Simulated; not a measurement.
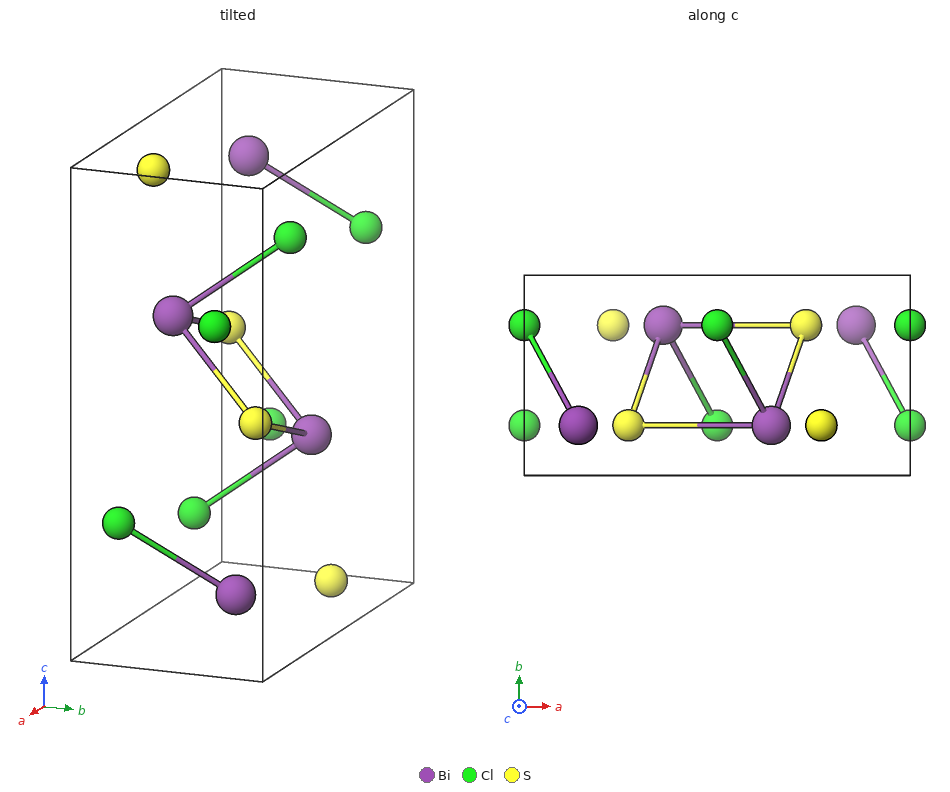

We look at a ball-and-stick model of the crystal slightly off an axis and along the c axis. The conventional unit cell is outlined; an atom on or near a face, edge or corner is repeated at each equivalent position. Cell: a = 7.74 Å, b = 4.02 Å, c = 9.92 Å, α = 90.00°, β = 90.00°, γ = 90.00°.

Note that this is a structure as deposited in the Crystallography Open Database, scaled to 101.4 % of the listed volume, and that it hasn't been relaxed. It went into a calculation with the program.

### Explain the picture.

The material is BiSCl. Space group Pnma (No. 62), lattice primitive orthorhombic. The cell has 12 atoms, namely 4 Bi, 4 S, 4 Cl. With all contacts inside bonding distance counted, the coordination numbers are Bi 5, S 3 and Cl 2.

Level of theory and settings: DFT, PAW plane waves, PBEsol, E_cut = 420 eV, k-points about 0.26 Å⁻¹ apart, Fermi-Dirac smearing of 0.011 eV, no spin polarisation.

### Is it conducting or gapped at this level?

A semiconductor at this level, with a gap of 1.31 eV on the k-mesh.

### What charge does Bader's analysis assign to each element?

Bi +1.35 e; S -0.74 e; Cl -0.61 e.

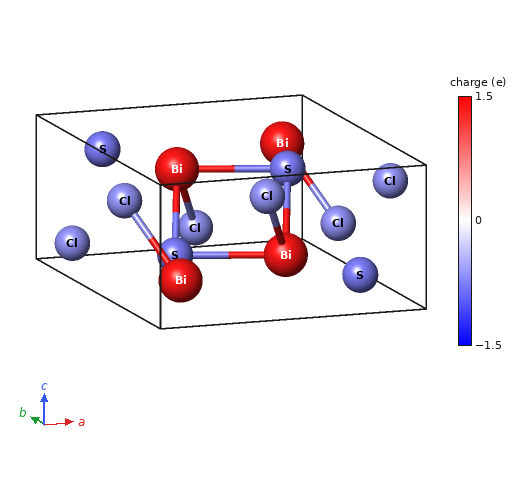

The atoms coloured by those charges. The run's cell of 12 atoms is drawn, so axes and origin can differ from the first picture.

### Do the forces and the stress vanish for this geometry?

No. The largest force is 1.66 eV/Å, on S. The pressure is -1.4 GPa. The stress isn't hydrostatic: its largest component is 5.6 GPa in size.

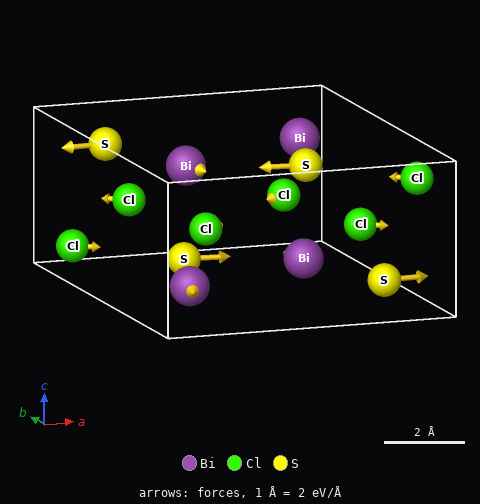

The forces as arrows. The run's cell of 12 atoms is drawn, so axes and origin can differ from the first picture.

Cost: the run behind this (12 atoms in its input) took 2.1 min of wall time on one thread (processor not recorded). The program was a development build.
